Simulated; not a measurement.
## Energy of GaP along a shift of atoms along one path

System: GaP (Cm, 8 atoms in the cell).
Method: DFT r2SCAN, scalar-relativistic, plane waves, PAW, no spin polarisation.

The 9 runs differ only in the geometry, by a shift of atoms along one path in a fixed cell. The shift s is measured from run 5: Ga1 moves along the Cartesian direction (0.71, −0.71, 0.00). The structure derives from an entry of the Crystallography Open Database.

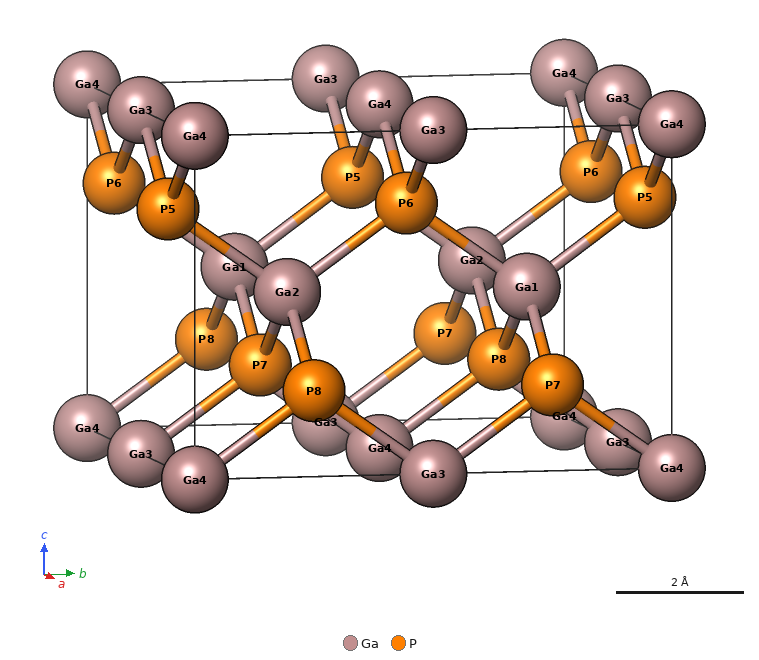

Figure 1. The structure of run 5 (ball-and-stick view of the cell 2 times as large as that of the calculation, set on its symmetry axes, seen slightly off an axis; atoms are numbered from 1 in the order of the input). An atom can appear more than once, as a periodic image.

**Input of run 5**
```yaml
crystal:
  lattice:
    - [5.4505, 0.0, 0.0]
    - [0.0, -5.4505, 0.0]
    - [0.0, 0.0, -5.4505]
  atoms:
    - { symbol: Ga, position: [0.0103785969, 0.5103785969, 0.5] }
    - { symbol: Ga, position: [0.5, 0.0, 0.5] }
    - { symbol: Ga, position: [0.5, 0.5, 0.0] }
    - { symbol: Ga, position: [0.0, 0.0, 0.0] }
    - { symbol: P, position: [0.75, 0.75, 0.75] }
    - { symbol: P, position: [0.25, 0.25, 0.75] }
    - { symbol: P, position: [0.25, 0.75, 0.25] }
    - { symbol: P, position: [0.75, 0.25, 0.25] }
basis:
  ecutwfc: 500
kpoints:
  mp_grid: { grid: [6, 6, 6] }
hamiltonian:
  xc: r2scan
scf:
  occupations: { method: gaussian, width: 0.05 }
output:
  forces: true
  stress: true
  eigenvalues: true
```

Command:
```bash
dft run input.yaml --threads 2 --pin off --max-ram 5120MiB --backend cpu --events-out ev --progress --plain --runs-dir out
```

Run 6 differs from it as follows:
```diff
-    - { symbol: Ga, position: [0.0103785969, 0.5103785969, 0.5] }
+    - { symbol: Ga, position: [0.0129732461, 0.5129732461, 0.5] }
```

**Results, with one run withheld**

| run | shift s of Ga1 (Å) | free energy per atom, from the lowest run given (meV) | pressure (GPa) | gap on the mesh (eV) | force along the path (eV/Å) |
| --- | --- | --- | --- | --- | --- |
| 1 | −0.2800 | 26.83 | 0.46 | 1.41 | 2.272 |
| 2 | −0.2000 | 8.85 | 0.19 | 1.62 | 1.334 |
| 3 | −0.1200 | 0.00 | 0.06 | 1.81 | 0.440 |
| 4 | −0.0200 | 1.38 | 0.08 | 1.77 | −0.661 |
| 5 | 0.0000 | 3.31 | 0.11 | 1.72 | −0.884 |
| 6 | 0.0200 | ? | ? | ? | ? |
| 7 | 0.0600 | 12.47 | 0.25 | 1.57 | −1.564 |
| 8 | 0.0800 | 16.67 | 0.31 | 1.51 | −1.796 |
| 9 | 0.1000 | 21.45 | 0.38 | 1.46 | −2.032 |

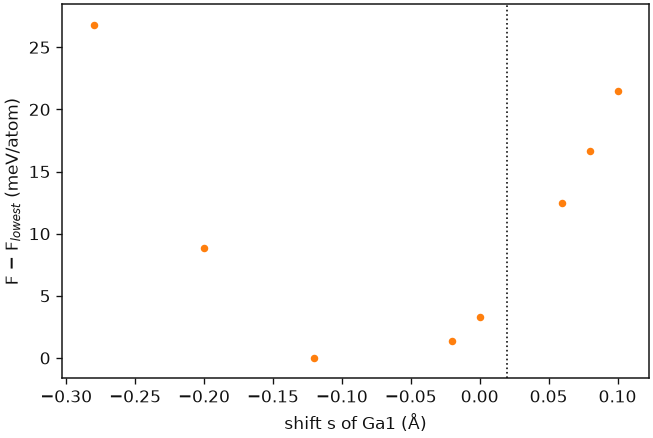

Figure 2. Free energy per atom of the runs given; the dotted line marks run 6.

What should run 6 give?

A cubic polynomial in the coordinate, fitted to the 8 runs given, misses them by at most 0.05 meV per atom. With x = s + 0.0475, it reads F = −0.41283 + 45.442 x + 696.7 x² − 10.527 x³ (meV per atom). At run 6 it gives 5.83 meV per atom, and the run itself gives 5.80. The slope of the fit gives a force −dF/ds of −1.115 eV/Å along the path (summed over the atoms that move), and the printed forces give −1.108 eV/Å. The fit has its minimum at s = −0.0801 Å. The gap on the mesh lies between 1.41 eV (run 1) and 1.81 eV (run 3); run 6 has 1.67 eV. These are gaps of this functional on this mesh, which can miss the band edges; they aren't the measured gap.

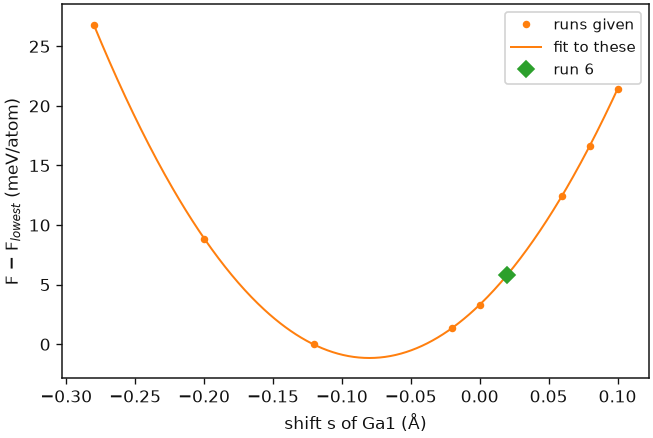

Figure 3. The fit and the withheld run.

**Output, shortened to warnings, some set-up lines, iterations and results (run 6)**
```
Basis set: ecut = 500 eV, 4067 PW (Γ), exchange–correlation on 160×160×160 points (64 copies of the dense FFT grid, shifted against one another)
Symmetry: 2 space group operations
k-points: 68 of 216 (time reversal used)
Initial density: superposition of atomic densities (neutral atoms: chi_scale 0, normalization atom), corrected by the library's trained network
[...]
SCF iter   1: F=—  HF=-18201.851793 eV  |F-HF|=—  |Δ(HF+E_count)|=         —  Δρ=8.75e-3  dr2=7.74e-2  dr2_τ=2.94e-2  ethr=1.77e-3  ⟨swp⟩=7.8  Hψ=13191  notcnv=0  defer=2
SCF iter   2: F=—  HF=-18201.885991 eV  |F-HF|=—  |Δ(HF+E_count)|=   3.42e-2  Δρ=1.98e-3  dr2=4.58e-3  dr2_τ=3.79e-4  ethr=1.07e-4  ⟨swp⟩=2.9  Hψ=6527  notcnv=0  defer=215
SCF iter   3: F=—  HF=-18201.883373 eV  |F-HF|=—  |Δ(HF+E_count)|=   2.62e-3  Δρ=1.89e-3  dr2=2.61e-3  dr2_τ=4.27e-5  ethr=6.36e-6  ⟨swp⟩=2.0  Hψ=5236  notcnv=0  defer=147
SCF iter   4: F=—  HF=-18201.883693 eV  |F-HF|=—  |Δ(HF+E_count)|=   3.20e-4  Δρ=2.79e-4  dr2=8.76e-5  dr2_τ=3.66e-6  ethr=3.63e-6  ⟨swp⟩=1.7  Hψ=3239  notcnv=0  defer=147
SCF iter   5: F=—  HF=-18201.883718 eV  |F-HF|=—  |Δ(HF+E_count)|=   2.58e-5  Δρ=5.46e-5  dr2=5.20e-6  dr2_τ=4.52e-7  ethr=1.22e-7  ⟨swp⟩=2.0  Hψ=3735  notcnv=0  defer=147
SCF iter   6: F=—  HF=-18201.883722 eV  |F-HF|=—  |Δ(HF+E_count)|=   3.99e-6  Δρ=9.07e-6  dr2=1.82e-7  dr2_τ=7.42e-9  ethr=7.22e-9  ⟨swp⟩=3.0  Hψ=5809  notcnv=0  defer=147
SCF iter   7: F=-18201.883722 eV  HF=-18201.883722 eV  |F-HF|=9.08e-8  |Δ(HF+E_count)|=   3.90e-8  Δρ=5.08e-6  dr2=3.15e-8  dr2_τ=4.62e-10  ethr=1.39e-10  ⟨swp⟩=10.7  …
SCF 1 converged in 7 iterations: F = -18201.883722 eV  dr2 = 3.15e-8
SCF converged after 7 iterations
Free energy (F): -18201.883722 eV
Harris-Foulkes:  -18201.883722 eV  (|F-HF|=9.08e-8)
Internal energy: -18201.883722 eV  (E = F + TS)
E sigma→0 (E₀):  -18201.883722 eV
Fermi energy:    7.815902 eV
--- Per-component energies (eV) ---
  E_band       = -270.799752
  E_kinetic    = 741.966390
  E_local      = -8813.247842  (includes V_loc(G=0)·N_el)
  E_nonlocal   = 1841.745037
  E_hartree    = 4082.947183
  E_xc         = -483.998166
  E_vxc        = -499.393661  (∫ρ·V_xc dr)
  E_paw        = -10319.169905  (= ΣΔE_a)
  E_vpaw       = -1731.829632  (= ΣTr[D̂ρ^β])
  E_aug_tail   = -0.000166  (compensation charges beyond the density's cutoff)
  E_vtau       = 24.070013  (kinetic-family band-sum trace: ∫τ·v_τ [+ j·A + Jᵃ·Aᵃ] dr)
  E_ewald      = -5249.150605
  E_core_change = -2.975648  (= ΣΔE_core)
  E_smearing   = -0.000000  (= −TS)
  E_closure    = 0.000000  (closes the sum)
  Σ components = -18201.883722   (vs F -18201.883722, Δ=0.00e0)
--- Forces (eV/Å), atoms counted from 1 ---
  atom   1  Ga    -0.78343284     0.78343284    -0.14620755
  atom   2  Ga     0.10766072    -0.10766072     0.00242347
  atom   3  Ga     0.10741886     0.16000026    -0.00212580
  atom   4  Ga    -0.16000026    -0.10741886    -0.00212580
  atom   5  P      0.05273281    -0.03241253     0.01169060
  atom   6  P      0.03241253    -0.05273281     0.01169060
  atom   7  P      0.37114698    -0.37114698     0.34573383
  atom   8  P      0.27205879    -0.27205879    -0.22108129
  max |Σ_I F_I| component: 2.42e-6 eV/Å
--- Stress (GPa, compression-positive) ---
        0.120753      -0.123798       0.526379
       -0.123798       0.120753      -0.526379
        0.526379      -0.526379       0.200402
  P = ⅓ Tr σ = 0.1473 GPa (1.473 kbar)
```

Run times: 9 timed runs behind this (r2SCAN single point; inputs of 8 atoms) needed 24 to 38 s of wall time each (median 29 s), on 2 threads of virtual AMD Turin (Zen 5). The hosts were shared, and the program was a development build.
